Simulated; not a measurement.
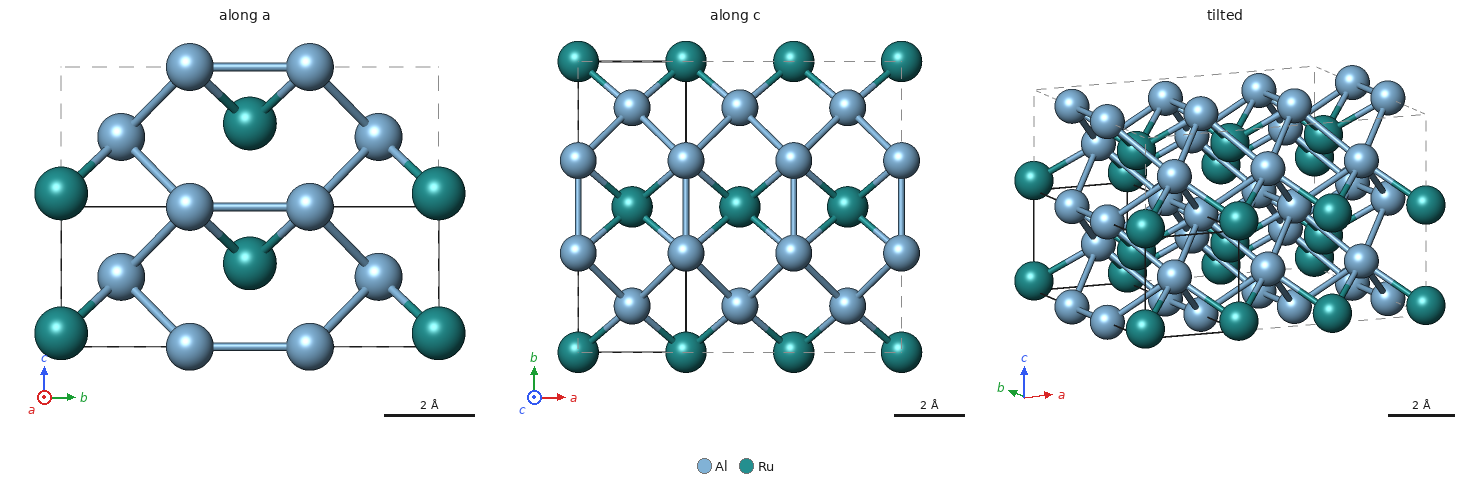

We look at a ball-and-stick model of the crystal along the a axis, along the c axis and slightly off an axis. The drawing covers 3×1×2 cells, and the solid lines enclose one conventional unit cell. Cell: a = 3.121 Å, b = 8.423 Å, c = 3.121 Å, α = 90.00°, β = 90.00°, γ = 90.00°.

Its composition is Al₂Ru. Space group Imm2 (No. 44), lattice body-centred orthorhombic. In the cell are 4 Al, 2 Ru, which makes 2 formula units. The coordination shell of Al holds five Al and two Ru (about 2.7 Å to Al, 2.4 Å to Ru). Around each Ru lie four Al at about 2.4 Å. Some metal-metal contacts may not be counted. The bonds build a three-dimensional framework.

Origin of the cell: a structure listed in the Materials Project. The cell was then strained or its atoms displaced on purpose. The program was used for an electronic-structure calculation on it.

At this level of theory the cell isn't at rest (compressed, at 5 GPa and forces up to 2.7 eV/Å), so its distances can differ from those at equilibrium, the more so the softer the solid.

Cost: the PBEsol single point behind this (3 atoms in its input) needed 47 s (wall time) on 2 threads of Intel Xeon Platinum 8488C (Sapphire Rapids), with a peak memory of 1.3 GiB. The host was shared with other jobs. The program was a development build.
